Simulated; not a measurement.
# Fermi surface of VPt2 (Immm)

The calculation's input:

```yaml
crystal:
  lattice:
    - [-1.365, 1.9, 4.1615]
    - [1.365, -1.9, 4.1615]
    - [1.365, 1.9, -4.1615]
  atoms:
    - { symbol: V, position: [0.0, 0.0, 0.0] }
    - { symbol: Pt, position: [0.659, 0.659, 0.0] }
    - { symbol: Pt, position: [0.341, 0.341, 0.0] }
basis:
  ecutwfc: 420
kpoints:
  mp_grid: { grid: [18, 18, 18] }
hamiltonian:
  xc: pbe
scf:
  occupations: { method: gaussian, width: 0.05 }
output:
  forces: true
  eigenvalues: true
  eigenstates:
    nscf_kmesh: { grid: [18, 18, 18] }
    top_band: c6
    de_dk: true
    localisation: true
  stress: true
checkpoint:
  write: ck
  compress: false
  write_wavefunctions: false
  write_every: 100000
```

Run with:

```sh
dft run input.yaml --threads 1 --pin off --max-ram 3072MiB --backend cpu --events-out ev --progress --plain --runs-dir out
```

Computed with DFT PBE, scalar-relativistic, plane waves, PAW; levels and slopes on a k mesh at the converged density. No spin polarisation. k mesh for the levels: 18×18×18. Cell and positions as given, without relaxation (residual pressure 6 GPa, largest force 0.4 eV/Å).

Part 1: The sheets

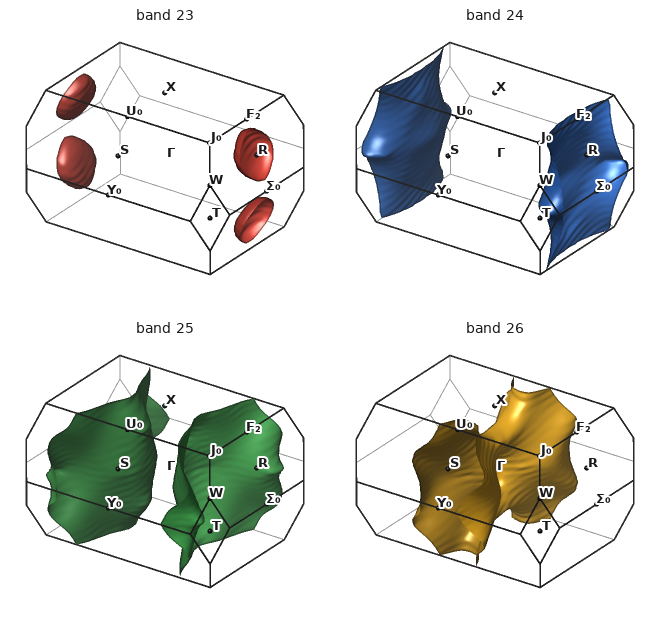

The figure shows the computed Fermi surface of this crystal. Each panel holds one band. The brighter face of a sheet looks towards empty states.

**What does each sheet look like, and where are the electron and hole pockets?**

Four bands cross the Fermi level.

Band 23: two hole pockets centred at R (each 1.0 % of the zone).
Band 24: one open hole tube parallel to Γ–X.
Band 25: open, warped sheets that part slabs of filled states from slabs of empty ones.
Band 26: an open sheet between a empty part that runs through the repeated zones in all directions and a filled one that does so in two.
A pocket cut by a face of the zone is counted once with the part on the opposite face.

Part 2: Cuts and bands

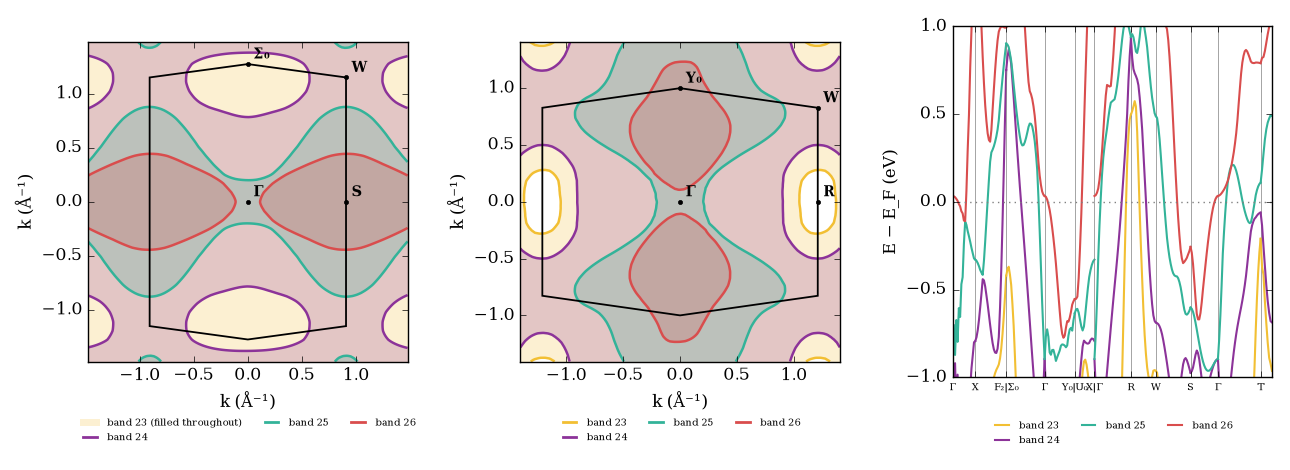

This crystal: cuts through the Fermi surface in the plane through Γ, S and W and the plane through Γ, R and W, filled states shaded, and the bands that cross the Fermi level.

**Give each band's level at the labelled points, in eV from the Fermi level.**

```csv
band,Γ,X,S,R,T
band 23,below,below,below,+0.50,−0.21
band 24,−0.90,−0.79,−0.97,+0.93,−0.06
band 25,−0.90,−0.33,−0.60,+0.94,+0.11
band 26,+0.03,above,−0.26,above,+0.79
```

Negative values are filled states; "above" and "below" lie outside the plotted window.

Part 3: Speeds

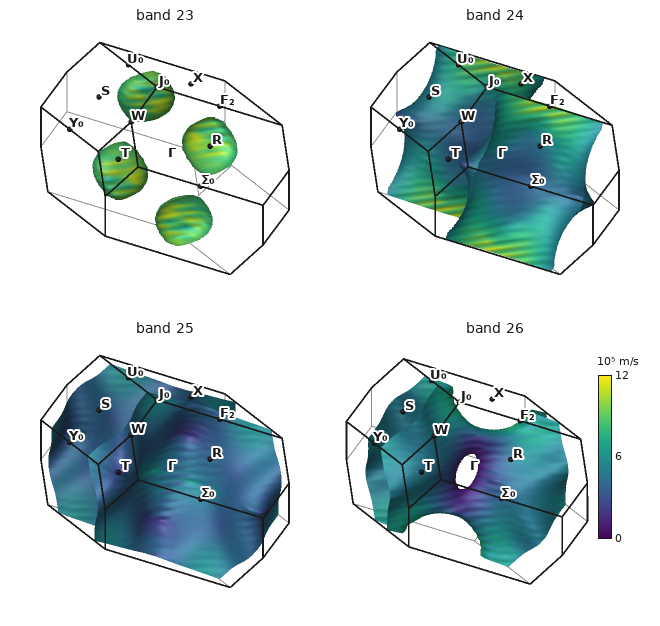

Fermi surface of this crystal, coloured by the Fermi speed.

**Give the range and mean of the Fermi speed for each band.**

Band 23: 8.0 to 11 × 10⁵ m/s over most of the sheet, 9.1 × 10⁵ m/s on average over states. Band 24: 3.7 to 9.8 × 10⁵ m/s over most of the sheet, 5.3 × 10⁵ m/s on average over states. Band 25: 2.8 to 5.6 × 10⁵ m/s over most of the sheet, 3.9 × 10⁵ m/s on average over states. Band 26: 1.4 to 7.2 × 10⁵ m/s over most of the sheet, 4.0 × 10⁵ m/s on average over states.

Part 4: Weight on the atoms

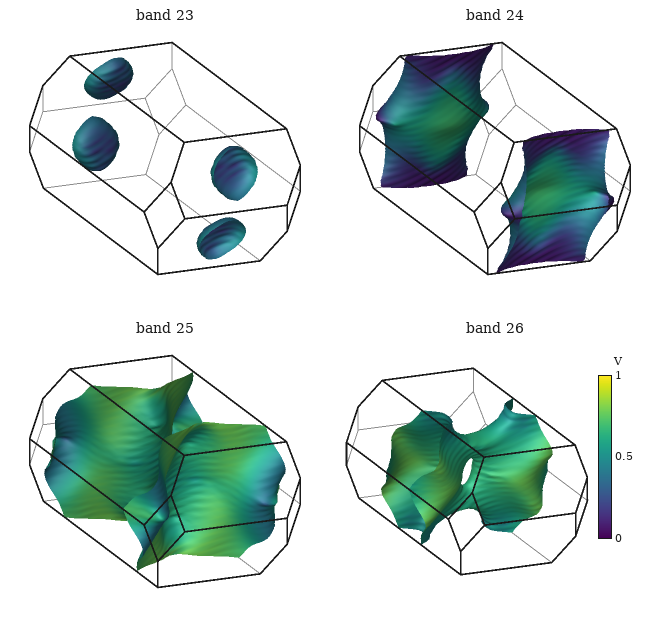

Fermi surface of this crystal, coloured by the weight of the states on V (Voronoi cells).

**On which elements do the states at the Fermi level lie?**

Band 23: Pt (64 %) and V (36 %). Band 24: Pt (59 %) and V (41 %). Band 25: V (63 %) and Pt (37 %). Band 26: V (65 %) and Pt (35 %).

Spin-orbit coupling is left out; with Pt it can split, shift or remove sheets. A magnetic state wasn't tried and may lie lower. The mesh is coarse (steps of 0.16 Å⁻¹). Necks and pockets thinner than about two mesh steps aren't resolved, so separate pockets may in truth be joined.

Time for the whole run: 120 s on 1 thread of Arm Neoverse V1, on a shared host, peak memory 0.95 GiB.
